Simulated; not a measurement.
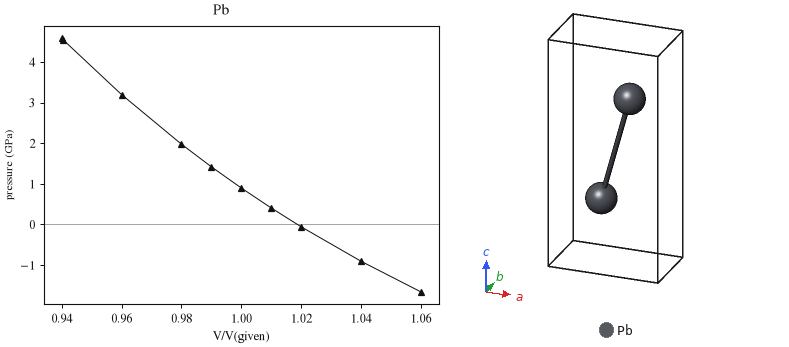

The figure shows the pressure against V/V(given) for Pb, space group P6_3/mmc (No. 194). The conventional cell is drawn beside the plot.

Starting cell:
```
CELL_PARAMETERS angstrom
3.48000 0.00000 0.00000
-1.74000 3.01377 0.00000
0.00000 0.00000 5.59000
ATOMIC_POSITIONS crystal
Pb 0.33333 0.66667 0.25000
Pb 0.66667 0.33333 0.75000
```

Method: periodic Kohn-Sham DFT of a crystal at fixed atoms, scaled to the stated factor times the given cell; pressure positive in compression. Level: PBEsol, no spin-orbit coupling.

method frozen-core PAW; relativity scalar; k mesh 12×12×7; occupations Fermi–Dirac; smearing width 0.05 eV; wave cutoff 420 eV; PAW set soft_2.

V(given) is 29.31 Å³/atom.

From this curve and the settings, what does the calculation give for the largest field gradient Vzz at the same points?

The largest field gradient Vzz falls from 0.053 1e21 V/m² at V/V(given) 0.9400 to −1.920 1e21 V/m² at 1.0600.

```json
{"V/V(given)": "0.9400", "largest field gradient Vzz (1e21 V/m²)": "0.053"}
{"V/V(given)": "0.9405", "largest field gradient Vzz (1e21 V/m²)": "0.049"}
{"V/V(given)": "0.9600", "largest field gradient Vzz (1e21 V/m²)": "-0.108"}
{"V/V(given)": "0.9800", "largest field gradient Vzz (1e21 V/m²)": "-0.361"}
{"V/V(given)": "0.9900", "largest field gradient Vzz (1e21 V/m²)": "-0.521"}
{"V/V(given)": "1.0000", "largest field gradient Vzz (1e21 V/m²)": "-0.701"}
{"V/V(given)": "1.0100", "largest field gradient Vzz (1e21 V/m²)": "-0.896"}
{"V/V(given)": "1.0200", "largest field gradient Vzz (1e21 V/m²)": "-1.101"}
{"V/V(given)": "1.0400", "largest field gradient Vzz (1e21 V/m²)": "-1.520"}
{"V/V(given)": "1.0600", "largest field gradient Vzz (1e21 V/m²)": "-1.920"}
```

Note: PAW files made with PBE; field gradient without spin-orbit coupling on heavy atoms; no gap: field gradients move with the k mesh; no spin-orbit coupling on heavy atoms; shape and atomic fractions are frozen while scaling, which makes layered, chain and framework solids too stiff.

Run times: 10 timed runs behind this (inputs of 2 atoms) needed 4.2 to 14 s of wall time each (median 4.9 s), on one thread of Intel Xeon Platinum 8488C (Sapphire Rapids). Launch command: `dft run input.yaml --threads 1 --pin off --max-ram 3072MiB --backend cpu --events-out ev --progress --plain --runs-dir out`. The hosts were shared with other jobs. The program was a development build.
